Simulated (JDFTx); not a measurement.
## A series of single points on Os

System: Os (P6₃/mmc, 2 atoms in the cell).
Method: Kohn-Sham DFT of a periodic cell, PBE, PseudoDojo-SR-PBE-0.5-standard, no spin polarisation (JDFTx 1.7.0 (patched build)).

The 7 runs differ only in the geometry, by an even scaling of the cell at fixed fractional positions. The structure derives from an entry of the Crystallography Open Database.

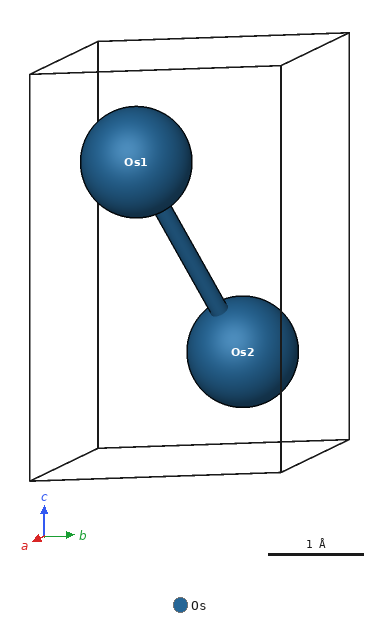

Figure 1. The structure of run 4 (ball-and-stick view of the cell of the calculation, seen slightly off an axis; atoms are numbered from 1 in the order of the input).

## Input of run 4
```
lattice \
    5.1667001973    -2.5833500987     0.0000000000 \
    0.0000000000     4.4744936247     0.0000000000 \
    0.0000000000     0.0000000000     8.1630499405
coords-type Lattice
ion Os     0.6666666667     0.3333333333     0.7500000000 1
ion Os     0.3333333333     0.6666666667     0.2500000000 1

ion-species pseudo/Os.upf
elec-cutoff 37 296
elec-ex-corr gga-PBE
kpoint-folding 11 11 6
elec-smearing Fermi 0.0018374661
elec-n-bands 23
electronic-SCF nIterations 100 energyDiffThreshold 1e-09
electronic-minimize nIterations 30 energyDiffThreshold 1e-7
forces-output-coords Cartesian

dump-name run.$VAR
dump End Ecomponents EigStats BandEigs Kpoints Forces Stress
```

Command:
```bash
jdftx -c 1 -i Os.in -o Os.out
```

Run 5 differs from it as follows:
```diff
-    5.1667001973    -2.5833500987     0.0000000000 \
-    0.0000000000     4.4744936247     0.0000000000 \
-    0.0000000000     0.0000000000     8.1630499405
+    5.2009177521    -2.6004588761     0.0000000000 \
+    0.0000000000     4.5041268964     0.0000000000 \
+    0.0000000000     0.0000000000     8.2171114495
```

## Results, with one run withheld

```tsv
run	volume per atom (Å³)	free energy per atom, from the lowest run given (meV)	pressure (GPa)
1	13.143	120.66	39.45
2	13.423	62.09	27.83
3	13.703	22.69	17.47
4	13.982	0.39	8.21
5	14.262	?	?
6	14.542	0.00	−7.43
7	14.821	18.79	−14.01
```

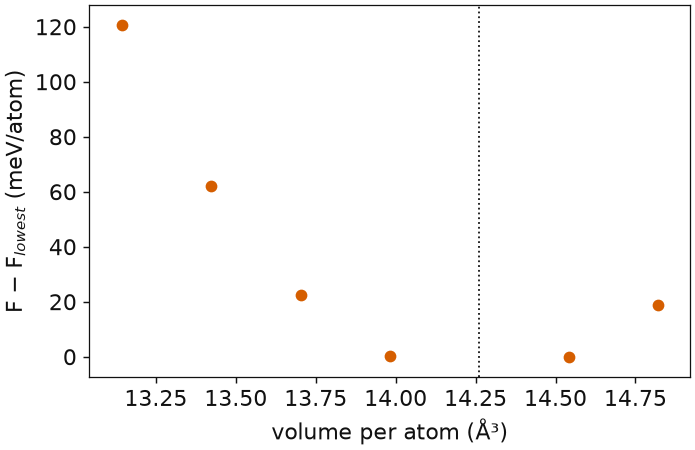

Figure 2. Free energy per atom of the runs given; the dotted line marks run 5.

Estimate the energy of run 5 from the others.

A cubic polynomial in V^(−2/3) (the Birch–Murnaghan form), fitted to the 6 runs given, misses them by at most 0.02 meV per atom. With x = V^(−2/3) − 0.17285 Å⁻², it reads F = 4.2794 + 7813.2 x + 1.404e+06 x² + 2.6741e+06 x³ (meV per atom). At run 5 it gives −6.65 meV per atom, and the run itself gives −6.62. The slope of the fit gives a pressure −dF/dV of −0.02 GPa there, and the run prints −0.06 GPa. The fit has its minimum at 14.261 Å³ per atom, where V d²F/dV² gives 399 GPa. Cell shape and fractional positions are held, so this is the stiffness under even scaling; the relaxed bulk modulus wasn't computed.

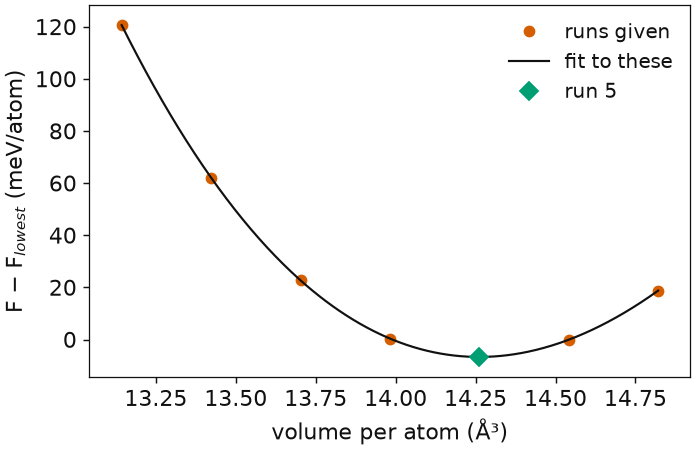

Figure 3. The fit and the withheld run.

## Some lines of the output (run 5)
```
[...]
unit cell volume = 192.491
     Etot =     -185.3037631627022392
        F =     -185.3042631167138836
	HOMO-LUMO gap: +0.002171
	Optical gap  : +0.010861 at state 26 ( [ +0.090909 +0.090909 +0.333333 ] spin 0 )
```

Notes: Spin–orbit coupling is left out, which matters for Os.

Timing: 7 timed runs behind this (PBE equation of state; inputs of 2 atoms) needed 84 s to 1.7 min of wall time each (median 86 s), on one thread of Arm Neoverse V2. The hosts were shared with other jobs, which can slow a run.
